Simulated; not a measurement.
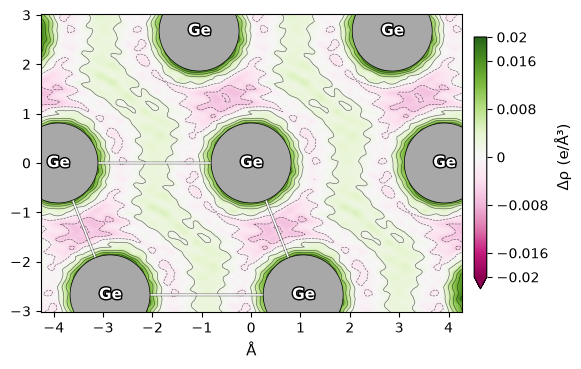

Ge. Difference of the valence pseudo-densities of two functionals at the same geometry, on the (11̄0) plane of the calculation cell: LDA less r2SCAN.

Space group Imma; a cell that goes back to a database of computed crystals (as listed there, or changed since), not necessarily the ambient phase.

Both computed with an electronic-structure code (plane waves, PAW), on the same k-point mesh. Grey discs cover the atomic cores.

Where does the change of functional move the electrons?

Answer. Against r2SCAN, LDA gives a change of −0.005 e/Å³ at the midpoint of Ge–Ge.

Time and hardware: of two timed runs behind this (inputs of 2 atoms), the shorter took 6.7 s of wall time and the longer 9.2 s, on 2 threads of Arm Neoverse V2. The hosts were shared with other jobs. The program was a development build.
